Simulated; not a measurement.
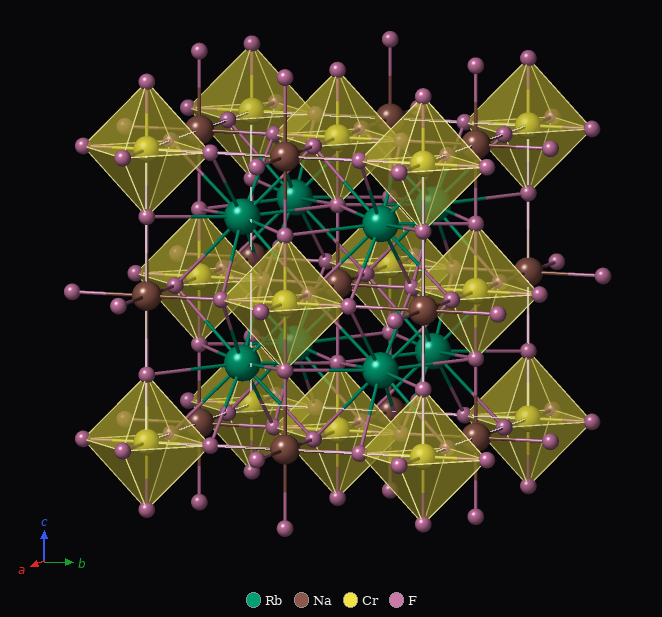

View slightly off an axis, drawn as a polyhedral model. The edges of the conventional unit cell are marked. Some neighbours outside the box are added.

The composition is Rb₂NaCrF₆.

**To which structure type does it belong?**

Double perovskite (elpasolite, K₂NaAlF₆ type).

**What surrounds each Rb atom?**

Twelve F in a cuboctahedral arrangement.

**Describe the connectivity.**

With all bonds counted the structure is a three-dimensional framework. Leaving out the bonds to Na and Rb, what remains is separate CrF6 groups.

**Identify the polyhedra and their connectivity.**

The polyhedra are CrF6 octahedra; they share no atoms with one another.

Shown is a structure as deposited in the Crystallography Open Database, scaled to 97.4 % of the listed volume, as it stood before any relaxation. It was run through an electronic-structure code as a DFT input.

At this level of theory the cell isn't at rest (compressed, at 5 GPa), so its distances can differ from those at equilibrium, the more so the softer the solid.

Cost: the run behind this (10 atoms in its input) needed 89 s of wall time on 2 threads (processor not recorded). The program was a development build.
